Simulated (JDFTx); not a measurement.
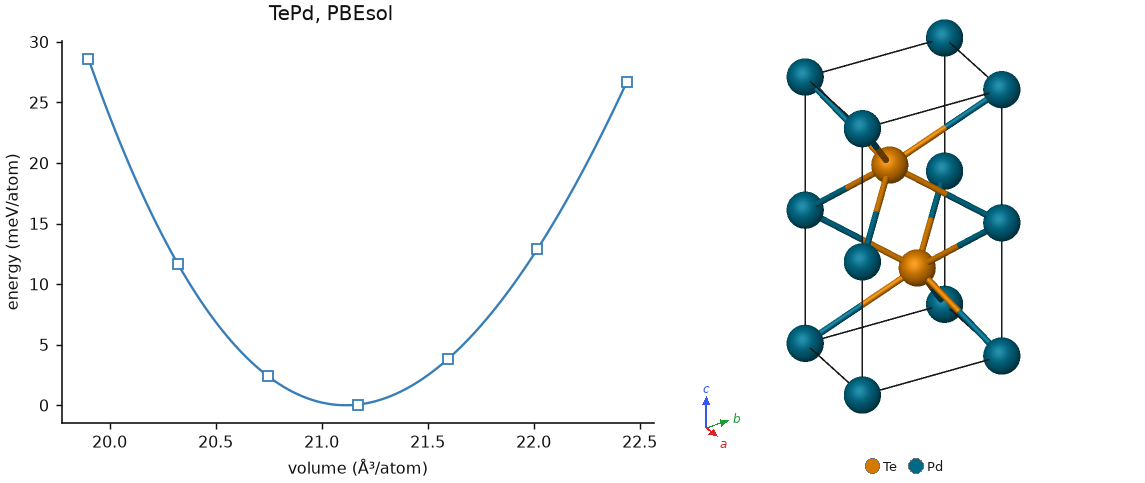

The picture above shows the energy against volume for TePd, space group P6_3/mmc (No. 194). The conventional cell is drawn beside the plot.

Starting cell:
```
Te Pd
1.0
     4.15210    0.00000    0.00000
    -2.07605    3.59582    0.00000
     0.00000    0.00000    5.67190
Te Pd
2 2
Cartesian
  2.0761 1.1986 4.2539
  0.0000 2.3972 1.4180
  0.0000 0.0000 2.8359
  0.0000 0.0000 0.0000
```

How it was computed, with JDFTx 1.7.0 (patched build): plane-wave DFT, no spin polarisation; energies at scaled volumes of the given cell, shape and fractions fixed, counted from the fit's minimum, third-order Birch-Murnaghan fit. Level: PBEsol.

```
       setting                                value
        k mesh                                7×7×5
   occupations                          Fermi–Dirac
smearing width                              0.05 eV
    potentials  PseudoDojo SR PBEsol 0.4.1 standard
   wave cutoff                              1116 eV
density cutoff                              8925 eV
```

This calculation gives: equilibrium volume 21.11 Å³/atom and bulk modulus 116 GPa.

Now Pd is replaced by Pt on all its sites, which gives TePt in the same structure. The second calculation uses wave cutoff 1142.878 eV. What happens?

The equilibrium volume rises from 21.11 to 21.47 Å³/atom (+1.7 %) and the bulk modulus rises from 116 to 137 GPa (+18 %).

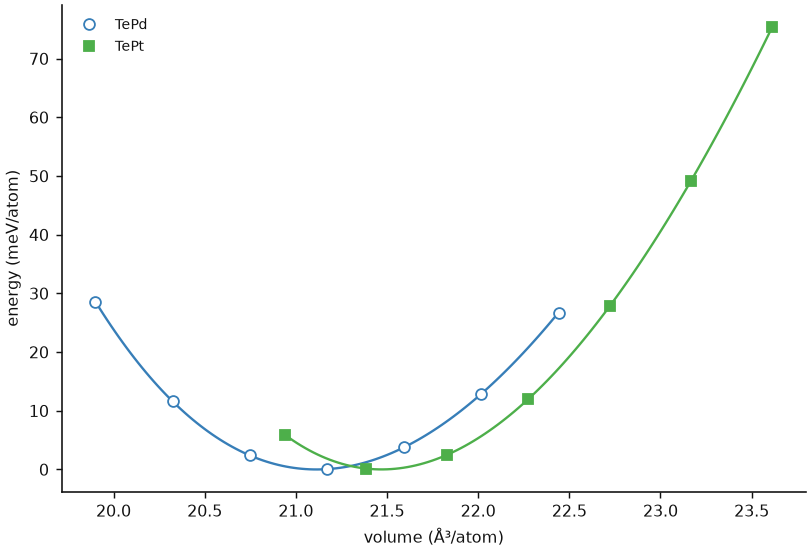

The two results together.

For TePd, limits of the calculation: the atomic fractions, and in a volume scan the shape, are frozen while scaling, which makes layered, chain and framework solids too stiff.

For TePt, limits of the calculation: spin-orbit coupling left out, heavy elements; the atomic fractions, and in a volume scan the shape, are frozen while scaling, which makes layered, chain and framework solids too stiff.

V0 and the bulk modulus come from third-order Birch–Murnaghan fits.
